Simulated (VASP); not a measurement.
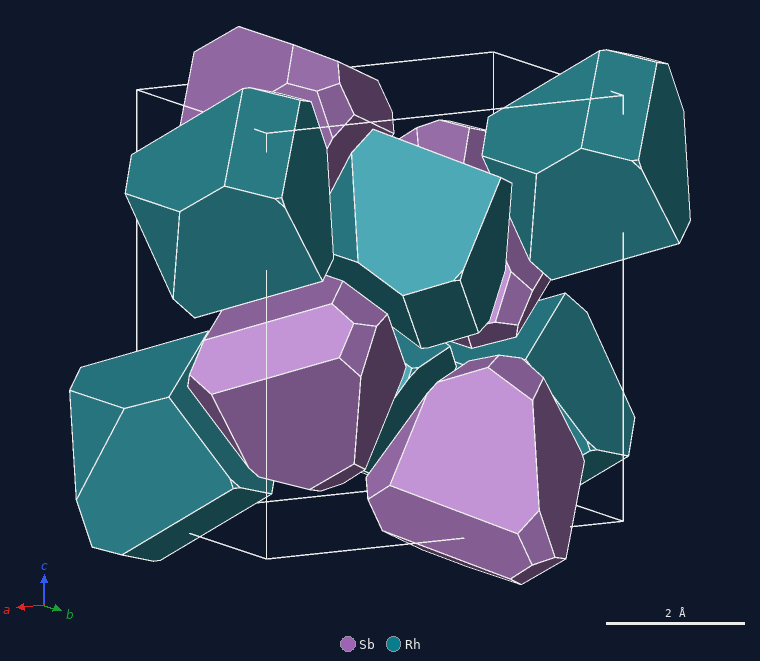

Computed Voronoi cells of the atoms in the unit cell of SbRh (space group Pnma (No. 62), a = 5.972 Å, b = 3.862 Å, c = 6.324 Å, α = 90.00°, β = 90.00°, γ = 90.00°), coloured by the element inside, shrunk a little to part them. Origin: an entry of the Crystallography Open Database, as set up for an electronic-structure calculation.

```json
{"site": "Sb", "Wyckoff": "4c", "x": "0.8051", "y": "0.7500", "z": "0.4085"}
{"site": "Rh", "Wyckoff": "4c", "x": "0.9947", "y": "0.7500", "z": "0.8058"}
```

Rank the elements by the mean volume of their Voronoi cells.

Sb: 19.1 Å³ per atom, 52 % of the volume; Rh: 17.4 Å³ per atom, 48 % of the volume. The partition uses no radii, so it reflects positions alone and not ionic sizes.

Run time: the PBE single point behind this (8 atoms in its input) took 2.4 min of wall time on one MPI rank of AMD EPYC 9R45 (Zen 5). Launch command: `mpirun -np 1 vasp_std > vasp.out`. The host was shared with other jobs, which can slow a run.
